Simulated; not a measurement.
## Single-point calculation, with input and output: GaN

System: GaN (I-4m2, 4 atoms in the cell).
Method: DFT PBE, scalar-relativistic, plane waves, PAW, PAW set soft_1, no spin polarisation.

The structure derives from a Materials Project entry.

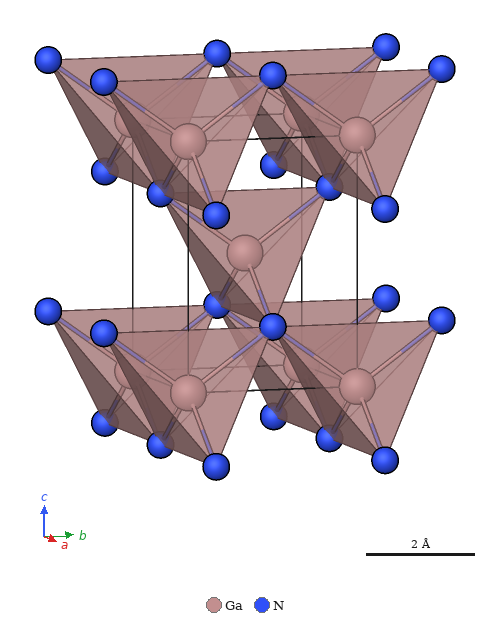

**Figure 1.** The structure (polyhedral view of the cell of the calculation, seen slightly off an axis; polyhedra are completed across the faces of the cell).

## Summary

```csv
quantity,value
outcome,converged
space group (tolerance 0.01 Å),I-4m2 (119)
electrons treated,36
free energy,−8335.6688 eV
Fermi energy,8.688 eV
gap on the k-point mesh,0.93 eV
pressure,−11.38 GPa
largest force (length of the vector),under 0.001 eV/Å
hardware,"1 thread of Arm Neoverse N1, 98 GiB of memory available, shared host"
wall time,30 s
peak memory,0.39 GiB
```

The cell is under a tension of 11.4 GPa at this level, so it is not at its equilibrium volume.

## The input
```yaml
crystal:
  lattice:
    - [0.0, -2.2743528144, -2.365326927]
    - [0.0, 2.2743528144, -2.365326927]
    - [4.730653854, 0.0, 0.0]
  atoms:
    - { symbol: Ga, position: [0.5, 0.5, 0.5] }
    - { symbol: Ga, position: [0.0, 0.0, 0.0] }
    - { symbol: "N", position: [0.0, 0.5, 0.25] }
    - { symbol: "N", position: [0.5, 0.0, 0.75] }
basis:
  ecutwfc: 520.0
kpoints:
  mp_grid: { grid: [8, 8, 6] }
hamiltonian:
  xc: pbe
  pseudopotentials: { kind: paw, paw: { folder: soft_1 } }
scf:
  occupations: { method: gaussian, width: 0.05 }
output:
  forces: true
  stress: true
  eigenvalues: true
  write_density: true
  write_potential: true
  elf: true
  volumetric_format: npy
```

Launched with:
```bash
dft run input.yaml --threads 1 --pin off --max-ram 2048MiB --backend cpu --events-out ev --progress --plain --runs-dir out
```

## Output
```
Engine: dft, aarch64-unknown-linux-gnu
Pseudopotentials: kind: paw
Pseudopotential: Ga, paw, valence charge 13, recommended cutoff 420 eV (normal), [file]
Pseudopotential: N, paw, valence charge 5, recommended cutoff 420 eV (normal), [file]
Functional definition: PBE
  parameter kappa = 0.804
  parameter beta = 0.06672455060314922
  exchange = pbe_x(kappa = kappa, mu = beta*pi^2/3)
  correlation = pbe_c(beta = beta)
Crystal: 4 atoms, lattice volume = 50.898 Å³
Basis set: ecut = 520 eV, 1377 PW (Γ), exchange–correlation on 50×50×72 points (8 copies of the dense FFT grid, shifted against one another)
Bands: 22, of which v1, the nominal top of the filled ones, is band 18 counted from 1 (17 counted from 0)
Symmetry: 8 space group operations
Space group: I-4m2 (ITA 119), of the structure as read, at distance tolerance 3.7e-5 Å
k-points: 84 of 384 (time reversal used)
Non-local potential: Ga, projectors of the file, l = 0: 2, l = 1: 2, l = 2: 3, l = 3: 1
Non-local potential: N, projectors of the file, l = 0: 2, l = 1: 2, l = 2: 1
PAW form: soft (Blöchl's): semilocal exchange-correlation on the pseudo side does not see the compensation charge
PAW one-centre angular grid: Ga, 590 points (default); XC on 64 Gauss nodes
PAW one-centre angular grid: N, 110 points (default); XC on 64 Gauss nodes
Initial density: superposition of atomic densities (chi_scale 0.1, normalization cell, long waves kept (reshape's long-wave potential 0.00 eV rms))
Initial wavefunctions: pseudopotential atomic-orbital guess
Functional: x = pbe(κ = 0.804, μ = 0.2195149727645171), c = pbe(β = 0.06672455060314922)
SCF iter   1: F=—  HF=-8336.760014 eV  |F-HF|=—  |Δ(HF+E_count)|=         —  Δρ=9.86e-2  dr2=4.21e0  ethr=3.10e-3  ⟨swp⟩=4.8  Hψ=7309  notcnv=0
preconditioner: auto → none  [insulator: Δε(μ)=1.690 eV  Ē_g=16.106 eV  σ=0.050 eV  W_gap=1.00  n_scr=14 (ndim 8)  ℏωp=31.2 eV  f_vac=0.000  D(μ)=0.00/eV (n_scr^D=0)  ε∞_Penn≈4.8]
SCF iter   2: F=—  HF=-8335.746434 eV  |F-HF|=—  |Δ(HF+E_count)|=    1.01e0  Δρ=3.56e-2  dr2=3.79e-1  ethr=3.10e-3  ⟨swp⟩=2.4  Hψ=4351  notcnv=0
SCF iter   3: F=—  HF=-8335.674448 eV  |F-HF|=—  |Δ(HF+E_count)|=   7.20e-2  Δρ=1.08e-2  dr2=2.30e-2  ethr=1.05e-3  ⟨swp⟩=2.7  Hψ=3342  notcnv=0
SCF iter   4: F=—  HF=-8335.670830 eV  |F-HF|=—  |Δ(HF+E_count)|=   3.62e-3  Δρ=2.07e-3  dr2=1.77e-3  ethr=6.39e-5  ⟨swp⟩=2.0  Hψ=3696  notcnv=0
SCF iter   5: F=—  HF=-8335.668779 eV  |F-HF|=—  |Δ(HF+E_count)|=   2.05e-3  Δρ=2.65e-4  dr2=1.32e-5  ethr=4.91e-6  ⟨swp⟩=2.0  Hψ=3656  notcnv=0
SCF iter   6: F=—  HF=-8335.668836 eV  |F-HF|=—  |Δ(HF+E_count)|=   5.72e-5  Δρ=2.29e-5  dr2=1.14e-7  ethr=3.67e-8  ⟨swp⟩=2.1  Hψ=3196  notcnv=0
SCF iter   7: F=-8335.668836 eV  HF=-8335.668836 eV  |F-HF|=2.81e-9  |Δ(HF+E_count)|=   8.27e-8  Δρ=1.87e-6  dr2=1.24e-9  ethr=2.78e-10  ⟨swp⟩=8.2  Hψ=11712  notcnv=0
SCF 1 converged in 7 iterations: F = -8335.668836 eV  dr2 = 1.24e-9
  greatest PAW one-centre occupation: 0.995 electrons in one spin orbital (limit 2), on the Ga atom at site 1 (counted from 0), in its partial waves of l = 2
```

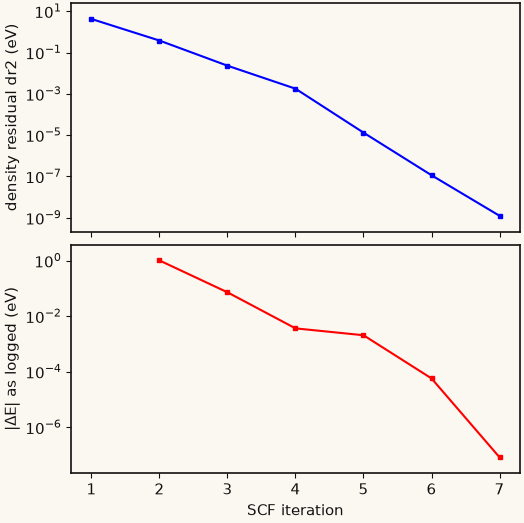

**Figure 2.** Convergence of the self-consistent field: density residual dr2 and size of the energy change against the SCF iteration. The residual falls at every step.

```
SCF converged after 7 iterations
Free energy (F): -8335.668836 eV
Harris-Foulkes:  -8335.668836 eV  (|F-HF|=2.81e-9)
Internal energy: -8335.668836 eV  (E = F + TS)
E sigma→0 (E₀):  -8335.668836 eV
Fermi energy:    8.688232 eV
--- Per-component energies (eV) ---
  E_band       = -61.179713
  E_kinetic    = 473.014778
  E_local      = -2992.693354  (includes V_loc(G=0)·N_el)
  E_nonlocal   = -109.438193
  E_hartree    = 1848.824108
  E_xc         = -241.751535
  E_vxc        = -257.995974  (∫ρ·V_xc dr)
  E_paw        = -4248.559018  (= ΣΔE_a)
  E_vpaw       = -871.714841  (= ΣTr[D̂ρ^β])
  E_aug_tail   = -0.000003  (compensation charges beyond the density's cutoff)
  E_ewald      = -3065.065619
  E_smearing   = -0.000000  (= −TS)
  E_closure    = 0.000000  (closes the sum)
  Σ components = -8335.668836   (vs F -8335.668836, Δ=0.00e0)
--- Forces (eV/Å), atoms counted from 1 ---
  atom   1  Ga     0.00000000    -0.00000000    -0.00000000
  atom   2  Ga     0.00000000    -0.00000000    -0.00000000
  atom   3  N     -0.00000000    -0.00000000     0.00000000
  atom   4  N     -0.00000000    -0.00000000     0.00000000
  max |Σ_I F_I| component: 3.88e-17 eV/Å
--- Stress (GPa, compression-positive) ---
      -12.896670       0.000000      -0.000000
        0.000000      -8.352918      -0.000000
       -0.000000      -0.000000     -12.884326
  P = ⅓ Tr σ = -11.3780 GPa (-113.780 kbar)
--- Band table (eV; the first three rows and the last of 84) ---
  k-point 0: bands = ["-6.9682", "-6.3559", "-5.3330", "-5.3330", "-5.2993", "-5.2430", "-5.1096", "-5.1003", "-5.0995", "-5.0973", "-5.0484", "-3.4210", "2.2821", "5.8566", "5.8623", "8.0621", "8.0622", "8.2222", "9.1543", "11.5100", "14.3176", "17.7065"]
  k-point 1: bands = ["-6.8926", "-6.3658", "-5.3189", "-5.2960", "-5.2874", "-5.2334", "-5.1247", "-5.1153", "-5.1047", "-5.0950", "-5.0520", "-3.6788", "2.6437", "5.9719", "6.0035", "7.1300", "7.8792", "8.0280", "10.1108", "11.7198", "14.3658", "17.2346"]
  k-point 2: bands = ["-6.7072", "-6.4087", "-5.2796", "-5.2541", "-5.2081", "-5.1820", "-5.1666", "-5.1558", "-5.0997", "-5.0750", "-5.0617", "-4.2422", "3.5297", "5.8698", "6.3201", "6.3824", "7.4127", "7.5355", "11.3604", "12.1874", "14.4854", "16.0408"]
  k-point 83: bands = ["-6.3485", "-6.3485", "-5.2142", "-5.2142", "-5.2031", "-5.2031", "-5.0946", "-5.0946", "-5.0797", "-5.0797", "-3.1534", "-3.1534", "2.8244", "2.8244", "4.8933", "4.8933", "4.9770", "4.9770", "14.0372", "14.0372", "15.4035", "15.4035"]
```

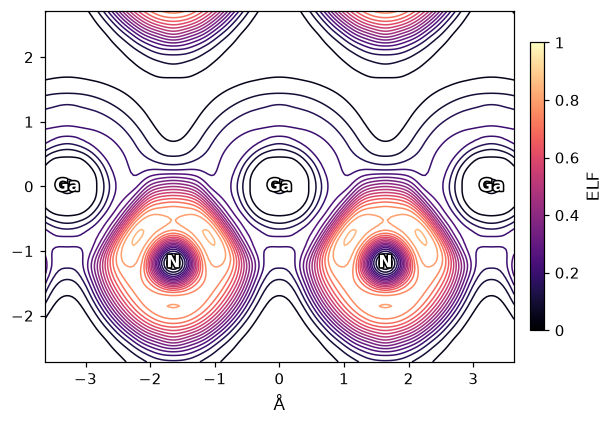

**Figure 3.** Electron localisation function on the (010) plane of the calculation cell. Atoms in the plane: Ga and N. Ga–N (2.02 Å): the ELF is about 0.45 at the midpoint. Core electrons are frozen (PAW), so the fields are smoothed inside the atomic spheres.

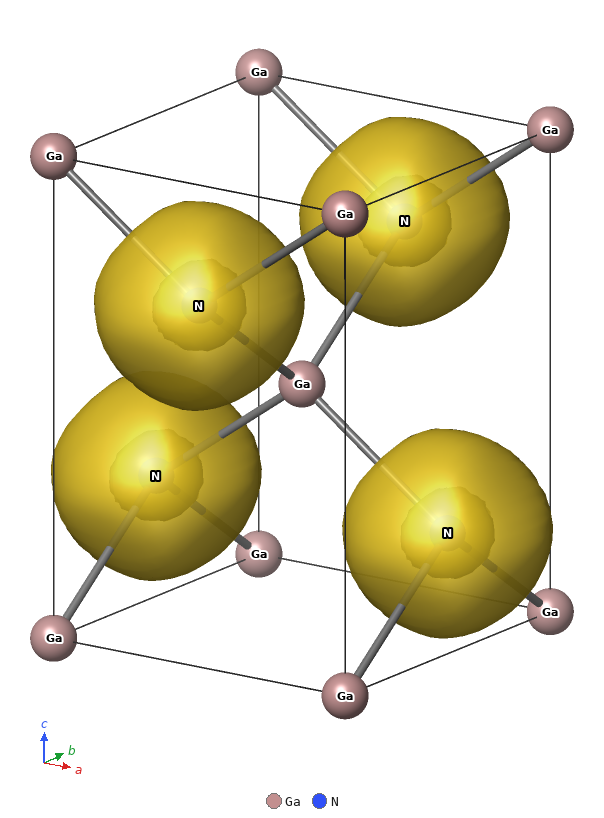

**Figure 4.** Isosurface of the ELF at 0.65 (yellow), seen at an oblique angle. Core shells and regions of very low density are left out. Sticks mark near contacts. The outline is the calculation cell. Along the contacts the grid gives the following. Ga–N (2.02 Å): the ELF is about 0.45 at the midpoint.
